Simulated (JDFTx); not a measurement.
Te: geometry relaxation (part 2 of 2)

Continued. System: Te (R-3m, 1 atom in the cell). Method: Kohn-Sham DFT of a periodic cell, TPSS, SG15-PBE-1.2, no spin polarisation (JDFTx 1.7.0 (patched build)); cutoff 1088.45 eV, 4×4×4 k-mesh, fermi-dirac of 0.05 eV. The structure derives from a Materials Project entry.

Geometry of the input (Å; fractional positions):
```
2.3059  1.3313  1.6910
-2.3059  1.3313  1.6910
0.0000  -2.6626  1.6910
Te 0.5000  0.5000  0.5000
```

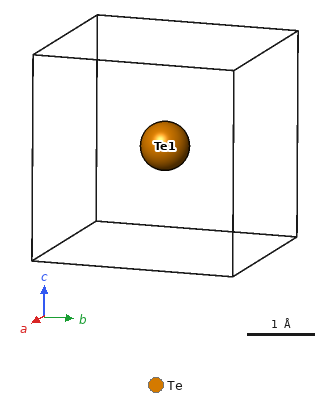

*The geometry at step 3 of the log (ball-and-stick view of the cell of the calculation, seen slightly off an axis; atoms are numbered from 1 in the order of the input).*

The program's output, continued
```
-------- Electronic minimization -----------
Will mix electronic and kinetic density at each iteration.
	FillingsUpdate:  mu: +0.364296495  nElectrons: 16.000000
	FillingsUpdate:  mu: +0.365107802  nElectrons: 16.000000
SCF: Cycle:  0   F: -87.269621528468647   dF: -1.816e-03   |Residual|: 5.362e-02   |deigs|: 1.221e-04
	FillingsUpdate:  mu: +0.364801262  nElectrons: 16.000000
SCF: Cycle:  1   F: -87.269653299768208   dF: -3.177e-05   |Residual|: 2.753e-02   |deigs|: 5.858e-04
	FillingsUpdate:  mu: +0.364486900  nElectrons: 16.000000
SCF: Cycle:  2   F: -87.269663697868253   dF: -1.040e-05   |Residual|: 2.153e-03   |deigs|: 5.148e-04
	FillingsUpdate:  mu: +0.364505124  nElectrons: 16.000000
SCF: Cycle:  3   F: -87.269664149327255   dF: -4.515e-07   |Residual|: 9.714e-04   |deigs|: 5.104e-05
	FillingsUpdate:  mu: +0.364503414  nElectrons: 16.000000
SCF: Cycle:  4   F: -87.269664233209866   dF: -8.388e-08   |Residual|: 2.486e-04   |deigs|: 2.337e-05
	FillingsUpdate:  mu: +0.364498276  nElectrons: 16.000000
SCF: Cycle:  5   F: -87.269664245984160   dF: -1.277e-08   |Residual|: 1.087e-04   |deigs|: 6.789e-06
	FillingsUpdate:  mu: +0.364498721  nElectrons: 16.000000
SCF: Cycle:  6   F: -87.269664248270487   dF: -2.286e-09   |Residual|: 4.236e-05   |deigs|: 2.361e-06
	FillingsUpdate:  mu: +0.364498972  nElectrons: 16.000000
SCF: Cycle:  7   F: -87.269664248708551   dF: -4.381e-10   |Residual|: 1.448e-05   |deigs|: 1.276e-06
	FillingsUpdate:  mu: +0.364499186  nElectrons: 16.000000
SCF: Cycle:  8   F: -87.269664248799373   dF: -9.082e-11   |Residual|: 5.805e-06   |deigs|: 5.772e-07
SCF: Converged (|Delta E|<1.000000e-09 for 2 iters).

Setting wave functions to eigenvectors of Hamiltonian
LatticeMinimize: 	Wolfe criterion not satisfied: alpha: 1  (E-E0)/|gdotd0|: -1.01142  gdotd/gdotd0: 1.02503 (taking cubic step)

-------- Electronic minimization -----------
Will mix electronic and kinetic density at each iteration.
	FillingsUpdate:  mu: +0.364499186  nElectrons: 16.000000
	FillingsUpdate:  mu: +0.366196629  nElectrons: 16.000000
SCF: Cycle:  0   F: -87.269545370781614   dF: -7.241e-03   |Residual|: 1.071e-01   |deigs|: 4.897e-04
	FillingsUpdate:  mu: +0.365584212  nElectrons: 16.000000
SCF: Cycle:  1   F: -87.269674546094805   dF: -1.292e-04   |Residual|: 5.486e-02   |deigs|: 1.200e-03
	FillingsUpdate:  mu: +0.364957010  nElectrons: 16.000000
[... 5 further cycles ...]
SCF: Cycle:  7   F: -87.269716633806382   dF: -3.363e-10   |Residual|: 2.586e-05   |deigs|: 1.529e-06
	FillingsUpdate:  mu: +0.364973629  nElectrons: 16.000000
SCF: Cycle:  8   F: -87.269716633882709   dF: -7.633e-11   |Residual|: 3.900e-06   |deigs|: 1.239e-06
SCF: Converged (|Delta E|<1.000000e-09 for 2 iters).

Setting wave functions to eigenvectors of Hamiltonian
LatticeMinimize: 	Wolfe criterion not satisfied: alpha: 3  (E-E0)/|gdotd0|: -3.10538  gdotd/gdotd0: 1.06422 (taking cubic step)

-------- Electronic minimization -----------
Will mix electronic and kinetic density at each iteration.
	FillingsUpdate:  mu: +0.364973629  nElectrons: 16.000000
	FillingsUpdate:  mu: +0.368321401  nElectrons: 16.000000
SCF: Cycle:  0   F: -87.269066357353793   dF: -2.871e-02   |Residual|: 2.138e-01   |deigs|: 1.950e-03
	FillingsUpdate:  mu: +0.367418210  nElectrons: 16.000000
SCF: Cycle:  1   F: -87.269651135286196   dF: -5.848e-04   |Residual|: 1.092e-01   |deigs|: 2.440e-03
	FillingsUpdate:  mu: +0.366241636  nElectrons: 16.000000
[... 5 further cycles ...]
SCF: Cycle:  7   F: -87.269818800381316   dF: -8.730e-10   |Residual|: 6.950e-05   |deigs|: 2.234e-06
	FillingsUpdate:  mu: +0.366254046  nElectrons: 16.000000
SCF: Cycle:  8   F: -87.269818800665860   dF: -2.845e-10   |Residual|: 1.320e-05   |deigs|: 2.314e-06
SCF: Converged (|Delta E|<1.000000e-09 for 2 iters).

Setting wave functions to eigenvectors of Hamiltonian
LatticeMinimize: 	Wolfe criterion not satisfied: alpha: 7  (E-E0)/|gdotd0|: -7.18923  gdotd/gdotd0: 0.908059 (taking cubic step)

-------- Electronic minimization -----------
Will mix electronic and kinetic density at each iteration.
	FillingsUpdate:  mu: +0.366254046  nElectrons: 16.000000
	FillingsUpdate:  mu: +0.368355906  nElectrons: 16.000000
SCF: Cycle:  0   F: -87.268257773743230   dF: -5.470e-02   |Residual|: 2.963e-01   |deigs|: 3.747e-03
	FillingsUpdate:  mu: +0.369009825  nElectrons: 16.000000
SCF: Cycle:  1   F: -87.269528436289690   dF: -1.271e-03   |Residual|: 1.506e-01   |deigs|: 3.593e-03
	FillingsUpdate:  mu: +0.368414689  nElectrons: 16.000000
[... 6 further cycles ...]
SCF: Cycle:  8   F: -87.269896921120704   dF: -4.981e-10   |Residual|: 3.767e-05   |deigs|: 1.901e-06
	FillingsUpdate:  mu: +0.368420349  nElectrons: 16.000000
SCF: Cycle:  9   F: -87.269896921213686   dF: -9.298e-11   |Residual|: 5.505e-06   |deigs|: 1.413e-06
SCF: Converged (|Delta E|<1.000000e-09 for 2 iters).

Setting wave functions to eigenvectors of Hamiltonian
# Lattice vectors:
R =
[      4.26149     -4.26149            0  ]
[      2.46037      2.46037     -4.92075  ]
[      3.38684      3.38684      3.38684  ]
unit cell volume = 213.063

# Strain tensor in Cartesian coordinates:
[   -0.0220392            0            0  ]
[            0   -0.0220392            0  ]
[            0            0    0.0598969  ]

# Stress tensor in Cartesian coordinates [Eh/a0^3]:
[  8.05657e-06            0            0  ]
[            0  8.05657e-06            0  ]
[            0            0  2.25854e-06  ]

# Ionic positions in lattice coordinates:
ion Te   0.500000000000000   0.500000000000000   0.500000000000000 1

# Forces in Cartesian coordinates:
force Te  -0.000000000000000   0.000000000000000   0.000000000000000 1

# Energy components:
   Eewald =      -60.8092995562597523
       EH =       20.7311041025469152
     Eloc =      -60.4985620502080081
      Enl =      -21.7209679664853468
      Exc =       -9.1223749036300745
       KE =       44.1504885458363674
-------------------------------------
     Etot =      -87.2696118281999134
       TS =        0.0002850930137739
-------------------------------------
        F =      -87.2698969212136859

LatticeMinimize: Iter:   3  F: -87.269896921213686  |grad|_K:  4.162e-04  alpha:  1.255e+01  linmin: -3.924e-01

-------- Electronic minimization -----------
Will mix electronic and kinetic density at each iteration.
	FillingsUpdate:  mu: +0.368420349  nElectrons: 16.000000
	FillingsUpdate:  mu: +0.407148322  nElectrons: 16.000000
SCF: Cycle:  0   F: -87.263960854634121   dF: -3.612e-02   |Residual|: 7.626e-01   |deigs|: 2.675e-03
	FillingsUpdate:  mu: +0.401574850  nElectrons: 16.000000
SCF: Cycle:  1   F: -87.268214515313389   dF: -4.254e-03   |Residual|: 3.735e-01   |deigs|: 2.171e-02
	FillingsUpdate:  mu: +0.396456446  nElectrons: 16.000000
[... 8 further cycles ...]
SCF: Cycle: 10   F: -87.269630806230808   dF: -1.125e-10   |Residual|: 1.619e-05   |deigs|: 1.019e-06
	FillingsUpdate:  mu: +0.396344570  nElectrons: 16.000000
SCF: Cycle: 11   F: -87.269630806260608   dF: -2.980e-11   |Residual|: 3.167e-06   |deigs|: 5.292e-07
SCF: Converged (|Delta E|<1.000000e-09 for 2 iters).

Setting wave functions to eigenvectors of Hamiltonian
LatticeMinimize: 	Wolfe criterion not satisfied: alpha: 1  (E-E0)/|gdotd0|: 4.17466  gdotd/gdotd0: -9.41223 (taking cubic step)

-------- Electronic minimization -----------
Will mix electronic and kinetic density at each iteration.
	FillingsUpdate:  mu: +0.396344570  nElectrons: 16.000000
	FillingsUpdate:  mu: +0.360476895  nElectrons: 16.000000
SCF: Cycle:  0   F: -87.265493624116090   dF: -2.738e-02   |Residual|: 6.444e-01   |deigs|: 2.067e-03
	FillingsUpdate:  mu: +0.366424234  nElectrons: 16.000000
SCF: Cycle:  1   F: -87.268774089458162   dF: -3.280e-03   |Residual|: 3.213e-01   |deigs|: 1.955e-02
	FillingsUpdate:  mu: +0.371835500  nElectrons: 16.000000
[... 8 further cycles ...]
SCF: Cycle: 10   F: -87.269900105023623   dF: -2.197e-10   |Residual|: 4.995e-06   |deigs|: 2.488e-06
	FillingsUpdate:  mu: +0.371494412  nElectrons: 16.000000
SCF: Cycle: 11   F: -87.269900105042808   dF: -1.918e-11   |Residual|: 1.816e-06   |deigs|: 5.924e-07
SCF: Converged (|Delta E|<1.000000e-09 for 2 iters).

Setting wave functions to eigenvectors of Hamiltonian
# Lattice vectors:
R =
[      4.25269     -4.25269            0  ]
[      2.45529      2.45529     -4.91059  ]
[      3.38573      3.38573      3.38573  ]
unit cell volume = 212.115

# Strain tensor in Cartesian coordinates:
[   -0.0240581            0            0  ]
[            0   -0.0240581            0  ]
[            0            0    0.0595501  ]

# Stress tensor in Cartesian coordinates [Eh/a0^3]:
[ -5.68911e-07            0            0  ]
[            0 -5.68911e-07            0  ]
[            0            0 -4.96716e-06  ]

# Ionic positions in lattice coordinates:
ion Te   0.500000000000000   0.500000000000000   0.500000000000000 1

# Forces in Cartesian coordinates:
force Te   0.000000000000000   0.000000000000000  -0.000000000000000 1

# Energy components:
   Eewald =      -60.8993494041931100
       EH =       20.6806899864006120
     Eloc =      -60.3597514969437512
      Enl =      -21.7206804304594563
      Exc =       -9.1237360312182290
       KE =       44.1532116154824550
-------------------------------------
     Etot =      -87.2696157609314582
       TS =        0.0002843441113443
-------------------------------------
        F =      -87.2699001050428080

LatticeMinimize: Iter:   4  F: -87.269900105042808  |grad|_K:  1.795e-04  alpha:  9.764e-02  linmin:  2.830e-01

-------- Electronic minimization -----------
Will mix electronic and kinetic density at each iteration.
	FillingsUpdate:  mu: +0.371494412  nElectrons: 16.000000
	FillingsUpdate:  mu: +0.370775722  nElectrons: 16.000000
SCF: Cycle:  0   F: -87.269896631352310   dF: -7.394e-05   |Residual|: 1.890e-02   |deigs|: 5.258e-06
	FillingsUpdate:  mu: +0.370869657  nElectrons: 16.000000
SCF: Cycle:  1   F: -87.269899770532163   dF: -3.139e-06   |Residual|: 9.994e-03   |deigs|: 5.067e-04
	FillingsUpdate:  mu: +0.370957329  nElectrons: 16.000000
[... 4 further cycles ...]
SCF: Cycle:  6   F: -87.269900979362177   dF: -8.060e-10   |Residual|: 3.488e-05   |deigs|: 6.593e-06
	FillingsUpdate:  mu: +0.370946223  nElectrons: 16.000000
SCF: Cycle:  7   F: -87.269900979412157   dF: -4.998e-11   |Residual|: 1.059e-05   |deigs|: 1.667e-06
SCF: Converged (|Delta E|<1.000000e-09 for 2 iters).

Setting wave functions to eigenvectors of Hamiltonian
# Lattice vectors:
R =
[      4.25248     -4.25248            0  ]
[      2.45517      2.45517     -4.91034  ]
[       3.3892       3.3892       3.3892  ]
unit cell volume = 212.311

# Strain tensor in Cartesian coordinates:
[   -0.0241076            0            0  ]
[            0   -0.0241076            0  ]
[            0            0    0.0606381  ]

# Stress tensor in Cartesian coordinates [Eh/a0^3]:
[  8.20216e-07            0            0  ]
[            0  8.20216e-07            0  ]
[            0            0  -3.0372e-06  ]

# Ionic positions in lattice coordinates:
ion Te   0.500000000000000   0.500000000000000   0.500000000000000 1

# Forces in Cartesian coordinates:
force Te   0.000000000000000  -0.000000000000000  -0.000000000000000 1

# Energy components:
   Eewald =      -60.8803245794094394
       EH =       20.6915107534516309
     Eloc =      -60.3892650137804310
      Enl =      -21.7207367626099632
      Exc =       -9.1234630330481750
       KE =       44.1526642740938868
-------------------------------------
     Etot =      -87.2696143613024731
       TS =        0.0002866181096824
-------------------------------------
        F =      -87.2699009794121565

LatticeMinimize: Iter:   5  F: -87.269900979412157  |grad|_K:  1.161e-04  alpha:  1.000e+00  linmin: -9.568e-01

-------- Electronic minimization -----------
Will mix electronic and kinetic density at each iteration.
	FillingsUpdate:  mu: +0.370946223  nElectrons: 16.000000
	FillingsUpdate:  mu: +0.370855593  nElectrons: 16.000000
SCF: Cycle:  0   F: -87.269899069774667   dF: -8.515e-05   |Residual|: 1.249e-02   |deigs|: 5.900e-06
	FillingsUpdate:  mu: +0.370850806  nElectrons: 16.000000
SCF: Cycle:  1   F: -87.269900954821452   dF: -1.885e-06   |Residual|: 6.370e-03   |deigs|: 1.837e-04
	FillingsUpdate:  mu: +0.370840939  nElectrons: 16.000000
[... 3 further cycles ...]
SCF: Cycle:  5   F: -87.269901629120781   dF: -7.729e-10   |Residual|: 3.072e-05   |deigs|: 1.861e-06
	FillingsUpdate:  mu: +0.370840067  nElectrons: 16.000000
SCF: Cycle:  6   F: -87.269901629318582   dF: -1.978e-10   |Residual|: 8.328e-06   |deigs|: 1.195e-06
SCF: Converged (|Delta E|<1.000000e-09 for 2 iters).

Setting wave functions to eigenvectors of Hamiltonian
# Lattice vectors:
R =
[      4.25108     -4.25108            0  ]
[      2.45436      2.45436     -4.90872  ]
[      3.39237      3.39237      3.39237  ]
unit cell volume = 212.369

# Strain tensor in Cartesian coordinates:
[   -0.0244295            0            0  ]
[            0   -0.0244295            0  ]
[            0            0     0.061629  ]

# Stress tensor in Cartesian coordinates [Eh/a0^3]:
[   1.0202e-06            0            0  ]
[            0   1.0202e-06            0  ]
[            0            0 -2.16197e-06  ]

# Ionic positions in lattice coordinates:
ion Te   0.500000000000000   0.500000000000000   0.500000000000000 1

# Forces in Cartesian coordinates:
force Te   0.000000000000000  -0.000000000000000  -0.000000000000000 1

# Energy components:
   Eewald =      -60.8744826368042666
       EH =       20.6949556758402871
     Eloc =      -60.3984701936353972
      Enl =      -21.7207593271230870
      Exc =       -9.1233903165571508
       KE =       44.1525340170411127
-------------------------------------
     Etot =      -87.2696127812385214
       TS =        0.0002888480800611
-------------------------------------
        F =      -87.2699016293185821

LatticeMinimize: Iter:   6  F: -87.269901629318582  |grad|_K:  9.284e-05  alpha:  1.000e+00  linmin: -9.921e-01
LatticeMinimize: Converged (|Delta F|<1.000000e-06 for 2 iters).

Dumping 'run.eigStats' ...
	eMin: -0.969634 at state 0 ( [ +0.000000 +0.000000 +0.000000 ] spin 0 )
	HOMO: +0.360913 at state 11 ( [ +0.250000 +0.500000 -0.250000 ] spin 0 )
	mu  : +0.370840
	LUMO: +0.372512 at state 8 ( [ +0.250000 +0.250000 +0.500000 ] spin 0 )
	eMax: +1.333699 at state 12 ( [ +0.500000 +0.500000 +0.500000 ] spin 0 )
	HOMO-LUMO gap: +0.011599
	Optical gap  : +0.014648 at state 8 ( [ +0.250000 +0.250000 +0.500000 ] spin 0 )
Done!
```

Trajectory as extended XYZ (Å, eV, eV/Å), 7 frames, from step=0 to step=6
```
1
Lattice="2.3059 1.3313 1.6910 -2.3059 1.3313 1.6910 0.0000 -2.6626 1.6910" Properties=species:S:1:pos:R:3:forces:R:3 step=0 energy=-2374.72618
Te    0.0000    0.0000    2.5364    0.0000   0.0000   0.0000
1
Lattice="2.3071 1.3320 1.6940 -2.3071 1.3320 1.6940 0.0000 -2.6640 1.6940" Properties=species:S:1:pos:R:3:forces:R:3 step=1 energy=-2374.72667
Te    0.0000    0.0000    2.5411    0.0000   0.0000   0.0000
1
Lattice="2.3100 1.3337 1.7061 -2.3100 1.3337 1.7061 0.0000 -2.6673 1.7061" Properties=species:S:1:pos:R:3:forces:R:3 step=2 energy=-2374.72785
Te    0.0000    0.0000    2.5592    0.0000   0.0000   0.0000
1
Lattice="2.2551 1.3020 1.7922 -2.2551 1.3020 1.7922 0.0000 -2.6039 1.7922" Properties=species:S:1:pos:R:3:forces:R:3 step=3 energy=-2374.73487
Te    0.0000    0.0000    2.6884    0.0000   0.0000   0.0000
1
Lattice="2.2504 1.2993 1.7917 -2.2504 1.2993 1.7917 0.0000 -2.5986 1.7917" Properties=species:S:1:pos:R:3:forces:R:3 step=4 energy=-2374.73496
Te    0.0000    0.0000    2.6875    0.0000   0.0000   0.0000
1
Lattice="2.2503 1.2992 1.7935 -2.2503 1.2992 1.7935 0.0000 -2.5984 1.7935" Properties=species:S:1:pos:R:3:forces:R:3 step=5 energy=-2374.73498
Te    0.0000    0.0000    2.6902    0.0000   0.0000   0.0000
1
Lattice="2.2496 1.2988 1.7952 -2.2496 1.2988 1.7952 0.0000 -2.5976 1.7952" Properties=species:S:1:pos:R:3:forces:R:3 step=6 energy=-2374.73500
Te    0.0000    0.0000    2.6927    0.0000   0.0000   0.0000
```

Results in brief

| quantity | value |
| --- | --- |
| outcome | converged |
| space group (tolerance 0.01 Å) | R-3m (166) |
| electrons treated | 16 |
| free energy | −2374.7350 eV |
| Fermi energy | 10.091 eV |
| gap on the k-point mesh | none (metallic) |
| pressure | 0.00 GPa |
| final volume | 31.47 Å³ |
| largest force (length of the vector) at the end | under 0.001 eV/Å |
| final cell | a = 3.158 Å, b = 3.158 Å, c = 3.158 Å, α = 90.87°, β = 90.87°, γ = 90.87° |
| hardware | 1 thread of Arm Neoverse V1, 24 GiB of memory available, shared host |

Notes

Points of doubt noted for this run: coarse mesh; metagga forces on grid. The k-point mesh is coarse for a cell of this size, so the results may not be converged.
